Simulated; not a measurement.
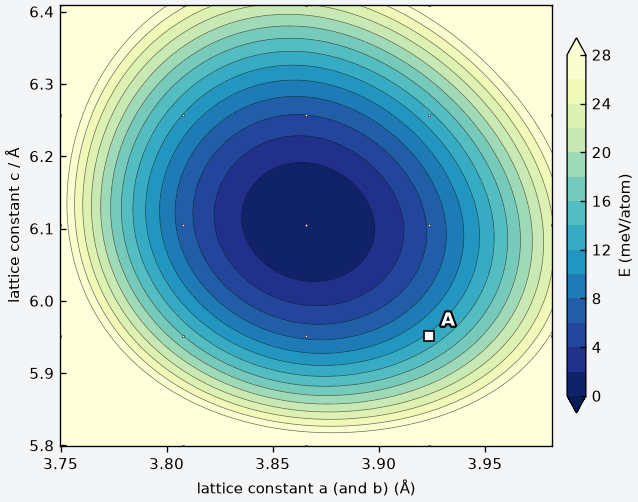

SnP (I4mm, No. 107; 2 atoms in the cell). The energy is mapped over the lattice constants a and c of the conventional cell. The first coordinate is: lattice constant a (and b); the second: lattice constant c. Nothing is relaxed (fractional coordinates fixed). The grid has 5 × 5 points. Points are written as (first, second). Energies are in meV/atom, from the lowest grid point. The calculation used DFT PBE, scalar-relativistic, plane waves, PAW. Settings: cutoff 420 eV, k-mesh 16×16×16, gaussian smearing 0.15 eV, no spin polarisation.

In the figure: filled contours, dots at the grid points, one colour for all values above the top of the scale, the point A. Between grid points the surface is interpolated.

Which way does the force act at A, and how strong is it?

Answer. A, at (3.924 Å, 5.952 Å), is not a stationary point. The computed force is 186 meV/atom for each Å towards smaller values of lattice constant a (and b) and 92 meV/atom for each Å towards larger values of lattice constant c.

Time and hardware: the run behind this (2 atoms in its input) needed 7.9 min on one thread of Arm Neoverse V2. Launch command: `dft run input.yaml --threads 1 --pin off --max-ram 2048MiB --backend cpu --events-out ev --progress --plain --runs-dir out`. The host was shared, so the time is rough. The program was a development build.
